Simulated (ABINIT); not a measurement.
## Electronic-structure run, with input and output: TlCl (part 1 of 3)

System: TlCl (2 atoms in the cell).
Method: Kohn-Sham DFT of a periodic cell, PBE, JTH PAW PBE v2.0 sp, no spin polarisation (ABINIT 10.8.3).

The structure derives from an entry of the Crystallography Open Database.

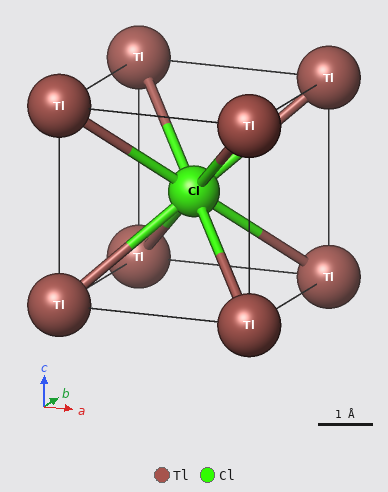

Fig. 1: The structure (ball-and-stick view of the cell of the calculation, seen slightly off an axis).

Summary

- outcome: converged
- space group (tolerance 0.01 Å): Pm-3m (221)
- electrons treated: 10
- free energy: −473.2850 eV
- Fermi energy: −13.876 eV
- gap on the k-point mesh: 2.52 eV
- gap on the band path: 2.06 eV
- pressure: 1.13 GPa
- largest force (length of the vector): under 0.001 eV/Å
- hardware: 1 thread of Arm Neoverse V1, 24 GiB of memory available, shared host
- wall time: 36 s
- peak memory: 0.12 GiB

Notes

Spin–orbit coupling is left out, which matters for Tl.

The input
```
ndtset 2

pp_dirpath "./"
pseudos "Tl.GGA_PBE-JTH_sp.xml, Cl.GGA_PBE-JTH.xml"

acell 3*1.0
rprim
     7.2452099618     0.0000000000     0.0000000000
     0.0000000000     7.2452099618     0.0000000000
     0.0000000000     0.0000000000     7.2452099618
ntypat 2
znucl 81 17
natom 2
typat 1 2
xcart
     0.0000000000     0.0000000000     0.0000000000
     3.6226049809     3.6226049809     3.6226049809

ecut 680.284656 eV
pawecutdg 47.0

ixc 11

occopt 3
tsmear 0.00183747

nstep 100

iomode 3
prtwf 0
prteig 0
prtebands 0
prtden1 1

kptopt1 1
ngkpt1 7 7 7
nshiftk1 1
shiftk1 0.0 0.0 0.0
nband1 9
tolvrs1 1.0e-9

iscf2 -2
getden2 1
nband2 13
nbdbuf2 2
tolwfr2 1.0e-12
kptopt2 -5
ndivsm2 5
prteig2 1
kptbounds2
     0.0000000000     0.0000000000     0.0000000000
     0.0000000000     0.5000000000     0.0000000000
     0.5000000000     0.5000000000     0.0000000000
     0.0000000000     0.0000000000     0.0000000000
     0.5000000000     0.5000000000     0.5000000000
     0.0000000000     0.5000000000     0.0000000000
```

Launched with:
```bash
abinit run.abi > log 2>&1
```

Log
```
.Version 10.8.3 of ABINIT
 DATASET    1 : space group Pm -3 m (#221); Bravais cP (primitive cubic)
================================================================================
 Values of the parameters that define the memory need for DATASET  1.
     intxc =       0    ionmov =       0      iscf =      17    lmnmax =       8
     lnmax =       4     mgfft =      36  mpssoang =       2    mqgrid =    3001
     natom =       2  nloc_mem =       2    nspden =       1   nspinor =       1
    nsppol =       1      nsym =      48    n1xccc =       1    ntypat =       2
    occopt =       3   xclevel =       2
       mpw =        2296          nfft =       46656          nkpt =          20
 PAW method is used; the additional fine FFT grid is defined by:
   mgfftf=        48    nfftf =    110592
================================================================================
================================================================================

 DATASET    2 : space group Pm -3 m (#221); Bravais cP (primitive cubic)
================================================================================
 Values of the parameters that define the memory need for DATASET  2.
     intxc =       0    ionmov =       0      iscf =      -2    lmnmax =       8
     lnmax =       4     mgfft =      36  mpssoang =       2    mqgrid =    3001
     natom =       2  nloc_mem =       2    nspden =       1   nspinor =       1
    nsppol =       1      nsym =      48    n1xccc =       1    ntypat =       2
    occopt =       3   xclevel =       2
       mpw =        2293          nfft =       46656          nkpt =          34
 PAW method is used; the additional fine FFT grid is defined by:
   mgfftf=        48    nfftf =    110592
================================================================================
================================================================================

--------------------------------------------------------------------------------
------------- Echo of variables that govern the present computation ------------
--------------------------------------------------------------------------------
 -outvars: echo values of preprocessed input variables --------
            acell      1.0000000000E+00  1.0000000000E+00  1.0000000000E+00 Bohr
              amu      2.04383300E+02  3.54527000E+01
             ecut      2.50000000E+01 Hartree
           getden1          0
           getden2          1
             iscf1         17
             iscf2         -2
              ixc          11
           jdtset        1    2
           kptopt1          1
           kptopt2         -5
         kptrlatt        7    0    0      0    7    0      0    0    7
          kptrlen1     5.07164697E+01
          kptrlen2     3.00000000E+01
            natom           2
            nband1          9
            nband2         13
           nbdbuf1          0
           nbdbuf2          2
           ndtset           2
           ndivsm1          0
           ndivsm2          5
            ngfft          36      36      36
          ngfftdg          48      48      48
             nkpt1         20
             nkpt2         34
            nstep         100
             nsym          48
           ntypat           2
           occopt           3
        pawecutdg      4.70000000E+01 Hartree
         pawxcdev           0
        prtebands           0
           prteig1          0
           prteig2          1
            prtwf           0
            rprim      7.2452099618E+00  0.0000000000E+00  0.0000000000E+00
                       0.0000000000E+00  7.2452099618E+00  0.0000000000E+00
                       0.0000000000E+00  0.0000000000E+00  7.2452099618E+00
           shiftk1     0.00000000E+00  0.00000000E+00  0.00000000E+00
           shiftk2     5.00000000E-01  5.00000000E-01  5.00000000E-01
          spgroup         221
           tolvrs1     1.00000000E-09
           tolvrs2     0.00000000E+00
           tolwfr1     0.00000000E+00
           tolwfr2     1.00000000E-12
           tsmear      1.83747000E-03 Hartree
            typat      1  2
           useylm           1
           xangst      0.0000000000E+00  0.0000000000E+00  0.0000000000E+00
                       1.9169999987E+00  1.9169999987E+00  1.9169999987E+00
            xcart      0.0000000000E+00  0.0000000000E+00  0.0000000000E+00
                       3.6226049809E+00  3.6226049809E+00  3.6226049809E+00
             xred      0.0000000000E+00  0.0000000000E+00  0.0000000000E+00
                       5.0000000000E-01  5.0000000000E-01  5.0000000000E-01
            znucl       81.00000   17.00000

================================================================================

 chkinp: Checking input parameters for consistency, jdtset=   1.

 chkinp: Checking input parameters for consistency, jdtset=   2.

================================================================================
== DATASET  1 ==================================================================

--- !DatasetInfo
iteration_state: {dtset: 1, }
dimensions: {natom: 2, nkpt: 20, mband: 9, nsppol: 1, nspinor: 1, nspden: 1, mpw: 2296, }
cutoff_energies: {ecut:  25.0, pawecutdg:  47.0, }
electrons: {nelect:   1.00000000E+01, charge:   0.00000000E+00, occopt:   3.00000000E+00, tsmear:   1.83747000E-03, }
meta: {optdriver: 0, ionmov: 0, optcell: 0, iscf: 17, paral_kgb: 0, }
...

 Exchange-correlation functional for the present dataset will be:
  GGA: Perdew-Burke-Ernzerhof functional - ixc=11
  J.P.Perdew, K.Burke, M.Ernzerhof, PRL 77, 3865 (1996)

 Real(R)+Recip(G) space primitive vectors, cartesian coordinates (Bohr,Bohr^-1):
 R(1)=  7.2452100  0.0000000  0.0000000  G(1)=  0.1380222  0.0000000  0.0000000
 R(2)=  0.0000000  7.2452100  0.0000000  G(2)=  0.0000000  0.1380222  0.0000000
 R(3)=  0.0000000  0.0000000  7.2452100  G(3)=  0.0000000  0.0000000  0.1380222
 Unit cell volume ucvol=  3.8032329E+02 bohr^3
 Angles (23,13,12)=  9.00000000E+01  9.00000000E+01  9.00000000E+01 degrees

 Coarse grid specifications (used for wave-functions):

 getcut: wavevector=  0.0000  0.0000  0.0000  ngfft=  36  36  36
         ecut(hartree)=     25.000   => boxcut(ratio)=   2.20758

 getcut : COMMENT -
  Note that boxcut > 2.2 ; recall that boxcut=Gcut(box)/Gcut(sphere) = 2
  is sufficient for exact treatment of convolution.
  Such a large boxcut is a waste : you could raise ecut
  e.g. ecut=   30.458801 Hartrees makes boxcut=2

 Fine grid specifications (used for densities):

 getcut: wavevector=  0.0000  0.0000  0.0000  ngfft=  48  48  48
         ecut(hartree)=     47.000   => boxcut(ratio)=   2.14672

--- Pseudopotential description ------------------------------------------------
- pspini: atom type   1  psp file is ./Tl.GGA_PBE-JTH_sp.xml
 Pseudopotential format is: paw10
 basis_size (lnmax)=  4 (lmn_size=  8), orbitals=   0   0   1   1
 Spheres core radius: rc_sph= 2.90164536
 Shapefunction is SIN type: shapef(r)=[sin(pi*r/rshp)/(pi*r/rshp)]**2
 Radius for shape functions =  2.20344523
 Compensation charge density is not taken into account in XC energy/potential

- pspini: atom type   2  psp file is ./Cl.GGA_PBE-JTH.xml
 Pseudopotential format is: paw10
 basis_size (lnmax)=  4 (lmn_size=  8), orbitals=   0   0   1   1
 Spheres core radius: rc_sph= 1.80364889
 Shapefunction is SIN type: shapef(r)=[sin(pi*r/rshp)/(pi*r/rshp)]**2
 Radius for shape functions =  1.25423680
 Compensation charge density is not taken into account in XC energy/potential

   2.37303734E+03                                ecore*ucvol(ha*bohr**3)
--------------------------------------------------------------------------------

================================================================================

--- !BeginCycle
iteration_state: {dtset: 1, }
solver: {iscf: 17, nstep: 100, nline: 4, wfoptalg: 10, }
tolerances: {tolvrs: 1.00E-09, }
...

     iter   Etot(hartree)      deltaE(h)  residm     nres2
 ETOT  1  -17.340795578705    -1.734E+01 1.444E-01 1.868E+00
 ETOT  2  -17.393510219180    -5.271E-02 6.866E-02 2.100E-01
 ETOT  3  -17.392868853230     6.414E-04 7.353E-03 6.818E-02
 ETOT  4  -17.392891513944    -2.266E-05 9.018E-03 6.640E-03
 ETOT  5  -17.392899649327    -8.135E-06 2.210E-03 3.044E-04
 ETOT  6  -17.392904130016    -4.481E-06 1.597E-03 1.991E-05
 ETOT  7  -17.392904184262    -5.425E-08 3.104E-04 2.648E-06
 ETOT  8  -17.392904197996    -1.373E-08 3.064E-04 1.370E-07
 ETOT  9  -17.392904198171    -1.753E-10 2.611E-04 8.509E-09
 ETOT 10  -17.392904198138     3.367E-11 2.463E-04 3.925E-10

 At SCF step   10       nres2   =  3.93E-10 < tolvrs=  1.00E-09 =>converged.

 Cartesian components of stress tensor (hartree/bohr^3)
  sigma(1 1)= -3.82547552E-05  sigma(3 2)=  0.00000000E+00
  sigma(2 2)= -3.82547552E-05  sigma(3 1)=  0.00000000E+00
  sigma(3 3)= -3.82547552E-05  sigma(2 1)=  0.00000000E+00

--- !ResultsGS
iteration_state: {dtset: 1, }
comment   : Summary of ground state results
lattice_vectors:
- [  7.2452100,   0.0000000,   0.0000000, ]
- [  0.0000000,   7.2452100,   0.0000000, ]
- [  0.0000000,   0.0000000,   7.2452100, ]
lattice_lengths: [   7.24521,    7.24521,    7.24521, ]
lattice_angles: [ 90.000,  90.000,  90.000, ] # degrees, (23, 13, 12)
lattice_volume:   3.8032329E+02
convergence: {deltae:  3.367E-11, res2:  3.925E-10, residm:  2.463E-04, diffor: null, }
etotal    :  -1.73929042E+01
entropy   :   0.00000000E+00
fermie    :  -5.09950742E-01
cartesian_stress_tensor: # hartree/bohr^3
- [ -3.82547552E-05,   0.00000000E+00,   0.00000000E+00, ]
- [  0.00000000E+00,  -3.82547552E-05,   0.00000000E+00, ]
- [  0.00000000E+00,   0.00000000E+00,  -3.82547552E-05, ]
pressure_GPa:   1.1255E+00
xred      :
- [  0.0000E+00,   0.0000E+00,   0.0000E+00, Tl]
- [  5.0000E-01,   5.0000E-01,   5.0000E-01, Cl]
cartesian_forces: # hartree/bohr
- [ -0.00000000E+00,  -0.00000000E+00,  -0.00000000E+00, ]
- [ -0.00000000E+00,  -0.00000000E+00,  -0.00000000E+00, ]
force_length_stats: {min:   0.00000000E+00, max:   0.00000000E+00, mean:   0.00000000E+00, }
...

 Integrated electronic density in atomic spheres:
 ------------------------------------------------
 Atom  Sphere_radius  Integrated_density
    1        2.90165          1.73082941
    2        1.80365          4.32951707

================================================================================

 ----iterations are completed or convergence reached----

 Mean square residual over all n,k,spin=   29.376E-07; max=  24.630E-05
 reduced coordinates (array xred) for    2 atoms
       0.000000000000      0.000000000000      0.000000000000
       0.500000000000      0.500000000000      0.500000000000
 rms dE/dt=  0.0000E+00; max dE/dt=  0.0000E+00; dE/dt below (all hartree)
    1       0.000000000000      0.000000000000      0.000000000000
    2       0.000000000000      0.000000000000      0.000000000000

 cartesian coordinates (angstrom) at end:
    1      0.00000000000000     0.00000000000000     0.00000000000000
    2      1.91699999869546     1.91699999869546     1.91699999869546

 cartesian forces (hartree/bohr) at end:
    1     -0.00000000000000    -0.00000000000000    -0.00000000000000
    2     -0.00000000000000    -0.00000000000000    -0.00000000000000
 frms,max,avg= 0.0000000E+00 0.0000000E+00   0.000E+00  0.000E+00  0.000E+00 h/b

 cartesian forces (eV/Angstrom) at end:
    1     -0.00000000000000    -0.00000000000000    -0.00000000000000
    2     -0.00000000000000    -0.00000000000000    -0.00000000000000
 frms,max,avg= 0.0000000E+00 0.0000000E+00   0.000E+00  0.000E+00  0.000E+00 e/A
 length scales=  1.000000000000  1.000000000000  1.000000000000 bohr
              =  0.529177210544  0.529177210544  0.529177210544 angstroms
 Fermi (or HOMO) energy (hartree) =  -0.50995   Average Vxc (hartree)=  -0.33172
 Eigenvalues (hartree) for nkpt=  20  k points:
 kpt#   1, nband=  9, wtk=  0.00292, kpt=  0.0000  0.0000  0.0000 (reduced coord)
  -1.05537   -0.71961   -0.60372   -0.60372   -0.60372   -0.26233   -0.26233   -0.26213
  -0.25153
      occupation numbers for kpt#   1
   2.00000    2.00000    2.00000    2.00000    2.00000    0.00000    0.00000    0.00000
   0.00000
 prteigrs : prtvol=0 or 1, do not print more k-points.
```
